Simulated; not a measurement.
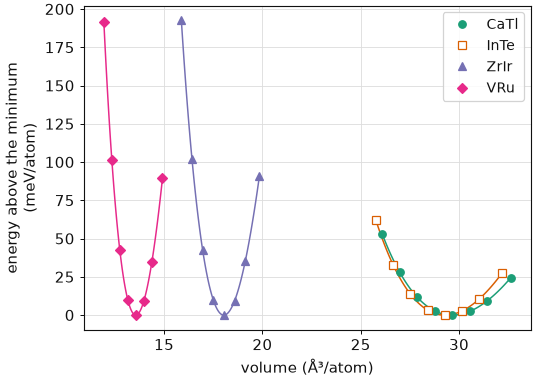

Plotted: energy above the minimum against volume, with one curve for each compound, for CaTl, InTe, VRu and ZrIr (all in space group Pm-3m (No. 221)).

Computed with an electronic-structure code: third-order Birch-Murnaghan fit to density functional energies at scaled volumes of the given relaxed cell, shape and atoms relaxed at each volume; energies count from the fitted minimum; plane waves with PAW datasets, Γ-centred k mesh. Level: PBE, no spin polarisation.

- wave cutoff: 420 eV
- occupations: Gaussian
- smearing width: 0.1 eV

Settings that differ: CaTl: k mesh 12×12×12; InTe: k mesh 12×12×12; ZrIr: k mesh 12×12×12; VRu: k mesh 14×14×14.

**Order the curves by fitted equilibrium volume, smallest first.**

VRu 13.56, ZrIr 18.04, InTe 29.29, CaTl 29.65 Å³/atom.

**Order the curves by fitted bulk modulus, smallest first.**

CaTl 31, InTe 37, ZrIr 190, VRu 251 GPa.

Cost: 32 of the runs behind this (inputs of 2 atoms) needed 2.1 to 48 s of wall time each (median 3.8 s), on one thread of Arm Neoverse V2. The hosts were shared, so the times are rough. The program was a development build.
